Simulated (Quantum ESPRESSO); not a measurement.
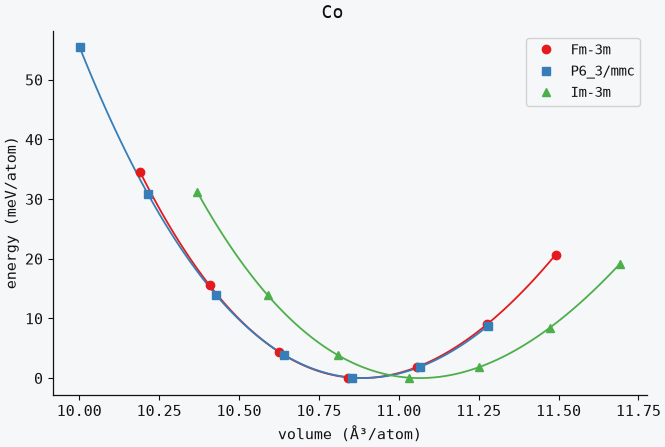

The plot gives the computed energy against volume, with one curve for each structure, for Co. Each energy curve has its own zero, so the curves don't rank the structures.

Computed with Quantum ESPRESSO 7.5: plane-wave DFT, collinear spins; energies at scaled volumes of the given cell, shape and fractions fixed, counted from the fit's minimum, third-order Birch-Murnaghan fit. Level: PBE, collinear spin.

occupations Fermi–Dirac; smearing width 0.05 eV; potentials SSSP 1.3 efficiency PBE; wave cutoff 748.3 eV; density cutoff 5987 eV.

Settings that differ: Fm-3m: k mesh 13×13×13; P6_3/mmc: k mesh 12×12×7; Im-3m: k mesh 13×13×13.

Tabulate the plotted points.

Fm-3m:
```
volume (Å³/atom)  energy (meV/atom)
           10.19              34.49
           10.41              15.60
           10.62               4.40
           10.84               0.09
           11.06               1.83
           11.28               8.98
           11.49              20.69
```

P6_3/mmc:
```
volume (Å³/atom)  energy (meV/atom)
           10.00              55.41
           10.21              30.90
           10.43              13.99
           10.64               3.94
           10.85               0.08
           11.07               1.84
           11.28               8.70
```

Im-3m:
```
volume (Å³/atom)  energy (meV/atom)
           10.37              31.23
           10.59              13.89
           10.81               3.83
           11.03               0.08
           11.25               1.84
           11.47               8.38
           11.69              19.17
```

Timing: 3 timed runs behind this (PBE equation of state) needed 2.6 to 11 min of wall time each, on 1 to 2 threads of various Arm Neoverse and Intel Xeon processors. Launch command of the longest: `OMP_NUM_THREADS=2 pw.x -in pw.in > pw.out`. The hosts were shared, so the times are rough.
